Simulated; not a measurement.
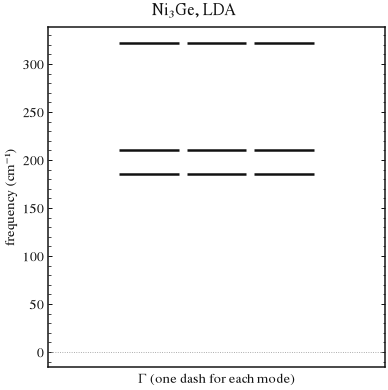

The picture above shows the zone-centre optical phonon frequencies (the three acoustic modes are left out) for Ni₃Ge, space group Pm-3m (No. 221).

Starting cell:
```
Ni Ge
1.0
     3.46278    0.00000    0.00000
     0.00000    3.46278    0.00000
     0.00000    0.00000    3.46278
Ni Ge
3 1
Direct
  0.50000 0.00000 0.50000
  0.00000 0.50000 0.50000
  0.50000 0.50000 0.00000
  0.00000 0.00000 0.00000
```

Calculation: harmonic phonon frequencies at the zone centre with atoms at rest in the given cell, without the long-range term of polar modes, the three translations left out, imaginary frequencies are negative; plane waves with PAW datasets, Γ-centred k mesh. Level: LDA, no spin polarisation.

```
       setting            value
   wave cutoff           420 eV
        k mesh         12×12×12
   occupations      Fermi–Dirac
smearing width          0.15 eV
      pressure            6 GPa
 phonon method  linear response
```

This calculation gives: highest mode 321.9 cm⁻¹ and lowest optical mode 185.5 cm⁻¹.

Now the cell is expanded by 4.5 % in volume, to 10.84 Å³/atom. How do these quantities change?

The highest mode falls from 321.9 to 291.9 cm⁻¹ (−9.3 %) and the lowest optical mode falls from 185.5 to 166.7 cm⁻¹ (−10 %). The shift of the highest mode amounts to a Grüneisen parameter of 2.24.

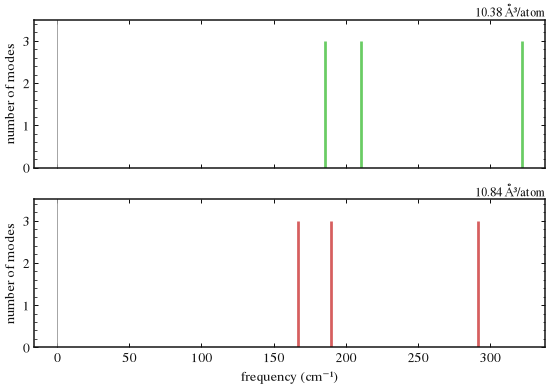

The two results together.

For both, limits of the calculation: metal sensitive to the k mesh; no spin polarisation, a magnetic state may lie lower.

Time and hardware: of two timed runs behind this (LDA phonon), the shorter took 2.1 min of wall time and the longer 2.2 min, on 2 threads of Arm Neoverse V2. Launch command: `dft run input.yaml --threads 2 --pin off --max-ram 6144MiB --backend cpu --events-out ev --progress --plain --runs-dir out`. The hosts were shared with other jobs. The program was a development build.
